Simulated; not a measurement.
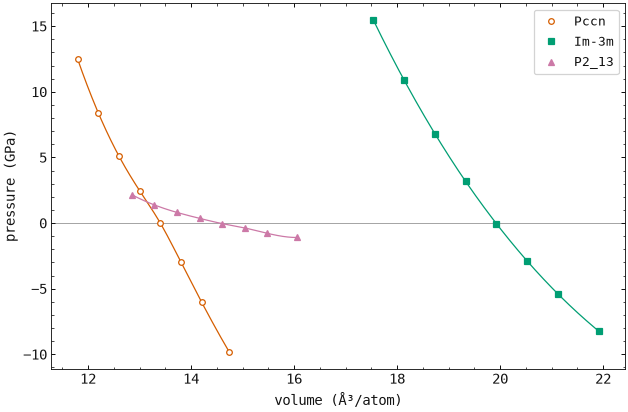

Computed with an electronic-structure code: third-order Birch-Murnaghan fit to density functional energies at scaled volumes of the given relaxed cell, shape and atoms relaxed at each volume (as far as symmetry leaves them free); energies count from the fitted minimum; plane waves with PAW datasets, Γ-centred k mesh. Level: LDA, no spin polarisation.

- wave cutoff: 420 eV
- occupations: Gaussian
- smearing width: 0.02 eV

Caption: Pressure against volume, with one curve for each structure, for SiO₂.

Settings that differ: Pccn: k mesh 6×4×4; Im-3m: k mesh 4×4×4; P2_13: k mesh 4×4×4.

The fitted equilibrium volumes, smallest first, are Pccn 13.35, P2_13 14.55, Im-3m 19.92 Å³/atom. The fitted bulk moduli, smallest first, are P2_13 13, Pccn 96, Im-3m 101 GPa. For Pccn, the pressure falls from 12.52 GPa at volume 11.795 Å³/atom to −9.84 GPa at 14.744 Å³/atom, and changes sign near 13.40 Å³/atom. For Im-3m, the pressure falls from 15.48 GPa at volume 17.538 Å³/atom to −8.26 GPa at 21.923 Å³/atom, and changes sign near 19.92 Å³/atom. For P2_13, the pressure falls from 2.16 GPa at volume 12.850 Å³/atom to −1.10 GPa at 16.062 Å³/atom, and changes sign near 14.56 Å³/atom.

Keep in mind: poor fit (Pccn); pressure derivative unusual (Pccn).

Wall times with 24 atoms in the input, where recorded: LDA relaxation (14 runs), 21 to 44 s each; LDA cell relaxation (3 runs), 33 s to 3.1 min each; LDA fixed-volume relaxation (7 runs), 2.6 to 3.8 min each. They ran on 4 threads of virtual AMD Turin (Zen 5). The times give a sense of scale, and aren't a controlled comparison. The hosts were shared with other jobs. The program was a development build.
